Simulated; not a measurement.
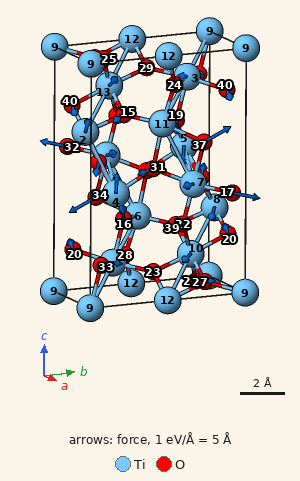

Starting geometry of a crystal of Ti7O13 (built on the database_2 type) with the computed forces as blue arrows. Style: ball-and-stick. Shown: the cell of the calculation, slightly off an axis.

Case: structure listed in a database for this formula (P-1, No. 2).

Computed with DFT PBE, scalar-relativistic, plane waves, PAW.

The input:
```yaml
crystal:
  lattice:
    - [5.548864452, 0.0, 0.0]
    - [2.2561546923, 6.7626085919, 0.0]
    - [0.1442743932, 1.2385214459, 11.2590885203]
  atoms:
    - { symbol: Ti, position: [0.2110556, 0.28814424, 0.55204434] }
    - { symbol: Ti, position: [0.78900071, 0.01401874, 0.70548116], spin: 0.17 }
    - { symbol: Ti, position: [0.38790785, 0.76365062, 0.85574371], spin: 0.2 }
    - { symbol: Ti, position: [0.79594858, 0.21102522, 0.44189021] }
    - { symbol: Ti, position: [0.20405142, 0.78897478, 0.55810979] }
    - { symbol: Ti, position: [0.21286777, 0.48857252, 0.29221292] }
    - { symbol: Ti, position: [0.7889444, 0.71185576, 0.44795566] }
    - { symbol: Ti, position: [0.21099929, 0.98598126, 0.29451884], spin: 0.17 }
    - { symbol: Ti, position: [0.0, 0.0, 0.0], spin: 0.36 }
    - { symbol: Ti, position: [0.60531931, 0.73998622, 0.14778096], spin: 0.13 }
    - { symbol: Ti, position: [0.78713223, 0.51142748, 0.70778708] }
    - { symbol: Ti, position: [0.0, 0.5, 0.0], spin: 0.11 }
    - { symbol: Ti, position: [0.39468069, 0.26001378, 0.85221904], spin: 0.13 }
    - { symbol: Ti, position: [0.61209215, 0.23634938, 0.14425629], spin: 0.2 }
    - { symbol: O, position: [0.67944379, 0.2881865, 0.7506174] }
    - { symbol: O, position: [0.57184044, 0.31412039, 0.31569147] }
    - { symbol: O, position: [0.94259292, 0.92908338, 0.40838514] }
    - { symbol: O, position: [0.14943484, 0.36750491, 0.70572574] }
    - { symbol: O, position: [0.42815956, 0.68587961, 0.68430853] }
    - { symbol: O, position: [0.50225539, 0.00426125, 0.20508902] }
    - { symbol: O, position: [0.36587806, 0.83150681, 0.01438199] }
    - { symbol: O, position: [0.85056516, 0.63249509, 0.29427426] }
    - { symbol: O, position: [0.71863409, 0.4721035, 0.10007897] }
    - { symbol: O, position: [0.75765569, 0.59683787, 0.85965496] }
    - { symbol: O, position: [0.63412194, 0.16849319, 0.98561801] }
    - { symbol: O, position: [0.4454534, 0.8447372, 0.4439551] }
    - { symbol: O, position: [0.88768931, 0.76686767, 0.05175779] }
    - { symbol: O, position: [0.24234431, 0.40316213, 0.14034504] }
    - { symbol: O, position: [0.28136591, 0.5278965, 0.89992103] }
    - { symbol: O, position: [0.5545466, 0.1552628, 0.5560449] }
    - { symbol: O, position: [0.80066672, 0.44954527, 0.52795681] }
    - { symbol: O, position: [0.05740708, 0.07091662, 0.59161486] }
    - { symbol: O, position: [0.96731984, 0.07639139, 0.16812537] }
    - { symbol: O, position: [0.12791792, 0.23949198, 0.37766007] }
    - { symbol: O, position: [0.19933328, 0.55045473, 0.47204319] }
    - { symbol: O, position: [0.11231069, 0.23313233, 0.94824221] }
    - { symbol: O, position: [0.87208208, 0.76050802, 0.62233993] }
    - { symbol: O, position: [0.03268016, 0.92360861, 0.83187463] }
    - { symbol: O, position: [0.32055621, 0.7118135, 0.2493826] }
    - { symbol: O, position: [0.49774461, 0.99573875, 0.79491098] }
basis:
  ecutwfc: 420
kpoints:
  mp_grid: { grid: [8, 6, 4] }
hamiltonian:
  xc: pbe
scf:
  occupations: { method: gaussian, width: 0.1 }
output:
  forces: true
  stress: true
  eigenvalues: true
  populations: true
magnetization:
  spin_polarized: true
relax:
  adjacent_minimum: "off"
  f_tol: 0.01
  max_steps: 80
  cell: { stress_tol: 0.05 }
```

Launched with:
```bash
dft run input.yaml --threads 8 --pin off --max-ram 20480MiB --backend cpu --events-out ev --progress --plain --runs-dir out
```

Is this structure relaxed? If not, where do the atoms go?

It isn't relaxed: the largest force vector, on O atoms, is 0.30 eV/Å. The final displacements follow the starting forces only in part (cosine between the two patterns 0.72). After 7 accepted moves (9 points after the start) the energy has fallen by 0.136 eV per cell of the calculation. Largest force component: 0.25 eV/Å at the start, 0.0034 eV/Å at the end. Pressure: 3.42 GPa at the start and 0.01 GPa at the end. The SCF was repeated twice at an unchanged geometry on a basis and grid sized afresh for the cell, which shifted the energy by 35.2 meV per cell of the calculation at most. The largest moves relative to the cell, 0.039 Å, are those of O34 and O37. O37 goes along [1 3 1]. By element the largest moves are O 0.039 Å, Ti 0.038 Å. The volume changes by +1.8 %, with a 5.549 → 5.583 Å (+0.6 %), b 7.129 → 7.179 Å (+0.7 %), c 11.328 → 11.392 Å (+0.6 %), α 83.8° → 84.0°, γ 71.6° → 71.4°. Among the contacts that change: Ti2–Ti5 2.967 → 3.038 Å, Ti10–O39 1.992 → 2.036 Å, Ti10–O20 1.967 → 2.007 Å, Ti2–O40 1.928 → 1.892 Å. Bond angles that change, for instance: Ti4–O17–Ti8 94.0° → 96.2°, Ti4–O34–Ti8 93.3° → 95.3°. The space group stays P-1 (No. 2).

Timing: the PBE cell relaxation behind this (40 atoms in its input) needed 62 min on 8 threads of Arm Neoverse V2, with a peak memory of 12 GiB. The host was shared, so the time is rough. The program was a development build.
